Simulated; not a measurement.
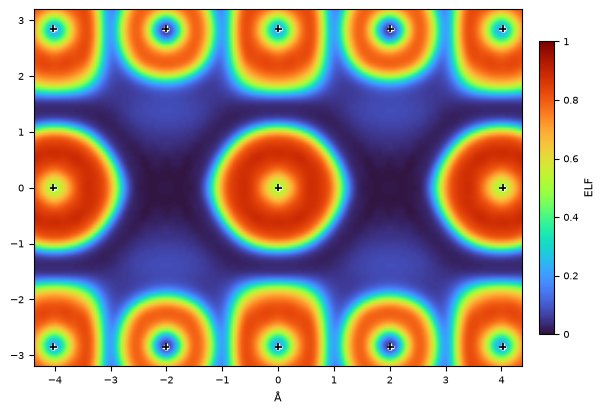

The ELF on a plane through atoms (crosses mark nuclei in the plane).

Computed with an electronic-structure code, DFT PBE, scalar-relativistic, plane waves, PAW.

Candidates:
A. Ru, a = 2.72 Å, b = 2.72 Å, c = 4.30 Å, α = 90.00°, β = 90.00°, γ = 120.00°. Space group P6₃/mmc; computed without spin polarisation.
B. KNbO3, a = 4.03 Å, b = 4.03 Å, c = 4.03 Å, α = 90.00°, β = 90.00°, γ = 90.00°. Space group Pm-3m; a cell that goes back to a database of computed crystals (as listed there, or changed since), not necessarily the ambient phase.
C. Rb, a = 5.85 Å, b = 5.85 Å, c = 5.85 Å, α = 90.00°, β = 90.00°, γ = 90.00°. Space group Im-3m; changed on purpose from its base cell (volume × 1.10); computed without spin polarisation.

**Which candidate gave the map?**

Candidate B: KNbO3 on the (101̄) plane of the conventional cell, which holds K, Nb and O. Nb–O (2.01 Å): the ELF peaks at about 0.80 in the valence shell of O, 0.6 Å from its nucleus, and drops to about 0.20 between the two atoms; no shared electron pair shows on this line. K–O (2.85 Å): the ELF is about 0.05 at the midpoint: a largely ionic contact.

Wall-clock times: PBE single point, 1.9 s on one thread; PBE cell relaxation (2 runs, 2 to 5 atoms), 4.9 to 16 s each on 1 to 4 threads. They ran on Arm Neoverse V1 or Intel Xeon Platinum 8488C (Sapphire Rapids). Each time covers all that its run computed. The hosts were shared, and the program was a development build.
